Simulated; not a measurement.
**GaP: density, localisation and related maps**

Input

```
crystal:
  lattice:
    - [5.505073622, 0.0, 0.0]
    - [0.0, -5.505073622, 0.0]
    - [0.0, 0.0, -5.505073622]
  atoms:
    - { symbol: Ga, position: [0.0, 0.0, 0.0] }
    - { symbol: Ga, position: [0.5, 0.5, 0.0] }
    - { symbol: Ga, position: [0.5, 0.0, 0.5] }
    - { symbol: Ga, position: [0.0, 0.5, 0.5] }
    - { symbol: P, position: [0.7458049588, 0.7541950412, 0.7541950412] }
    - { symbol: P, position: [0.25, 0.25, 0.75] }
    - { symbol: P, position: [0.25, 0.75, 0.25] }
    - { symbol: P, position: [0.75, 0.25, 0.25] }
basis:
  ecutwfc: 420
kpoints:
  mp_grid: { grid: [6, 6, 6] }
hamiltonian:
  xc: pbe
scf:
  occupations: { method: gaussian, width: 0.05 }
output:
  forces: true
  stress: true
  eigenvalues: true
  write_density: true
  write_potential: true
  elf: true
  volumetric_format: npy
```

Command:

```sh
dft run input.yaml --threads 1 --pin off --max-ram 2560MiB --backend cpu --events-out ev --progress --plain --runs-dir out
```

Below, planes, directions and counts refer to the conventional cell (a = 7.79 Å, b = 7.79 Å, c = 9.54 Å, α = 90.00°, β = 90.00°, γ = 120.00°).

Space group R3m; changed on purpose from its base cell (atom 5 (P) moved -0.040 A along Cartesian [1 1 1]); not relaxed (largest force 0.4 eV/Å).

All numbers below come from DFT PBE, scalar-relativistic, plane waves, PAW.

Core electrons are frozen (PAW), and the valence fields are smoothed inside the atomic spheres.

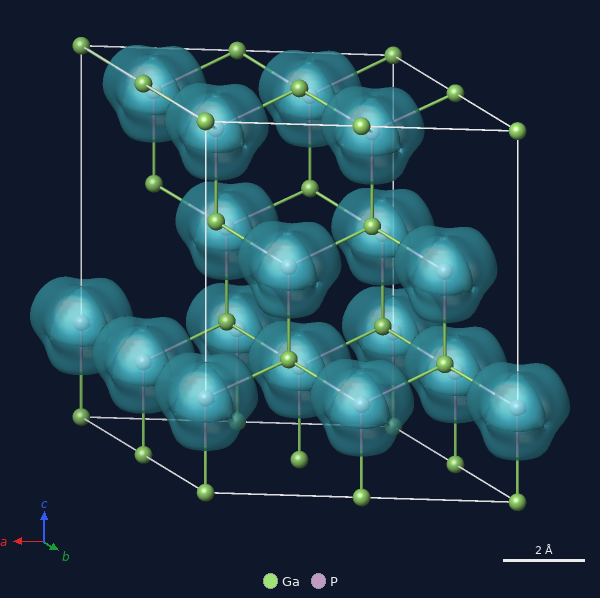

Figure 1. Isosurface of the electron localisation function at 0.7 (cyan), seen at an oblique angle. Only the valence region is drawn (cores and ρ < 0.01 e/Å³ removed). Sticks mark near contacts.

### Where are the electrons localised?

At this value the surface marks out twelve regions on P in which the atom's valence shell and bonds are merged, counted in one cell of 24 atoms. Any copies at cell faces, edges or corners count once. Along the contacts the grid gives the following. Ga–P (2.37 Å): the ELF peaks at about 0.90 in the valence shell of P, 0.9 Å from its nucleus, and is about 0.75 at the midpoint. Ga–P (2.42 Å): the ELF peaks at about 0.90 in the valence shell of P, 0.9 Å from its nucleus, and is about 0.75 at the midpoint.

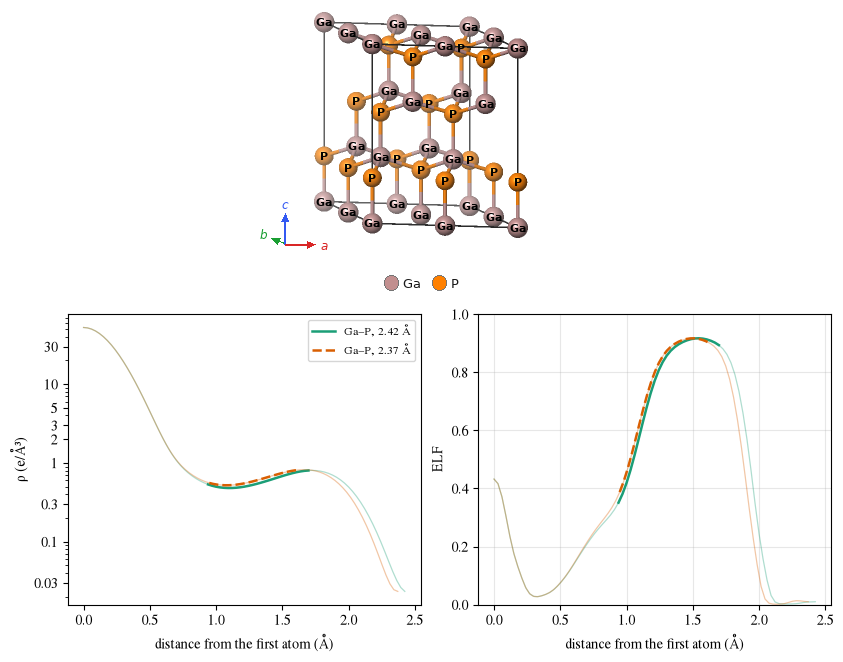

Figure 2. Valence electron density and electron localisation function along straight lines between neighbouring atoms. Thin, pale parts lie inside the atomic spheres. The structure is drawn too.

### Compare the contacts.

Ga–P (2.42 Å): ρ at the midpoint is about 0.5 e/Å³; the ELF peaks at about 0.90 in the valence shell of P, 0.9 Å from its nucleus, and is about 0.75 at the midpoint.
Ga–P (2.37 Å): ρ at the midpoint is about 0.54 e/Å³; the ELF peaks at about 0.90 in the valence shell of P, 0.9 Å from its nucleus, and is about 0.75 at the midpoint.

### Does the calculation give a band gap?

It is gapped, with a Kohn–Sham gap of 1.5 eV on the k-point mesh (the band edges may lie off the mesh, which would make the gap smaller).

Cost: the PBE single point behind this (8 atoms in its input) took 31 s of wall time on one thread of Intel Xeon Platinum 8259CL (Skylake/Cascade Lake), with a peak memory of 0.55 GiB. The host was shared, and the program was a development build.
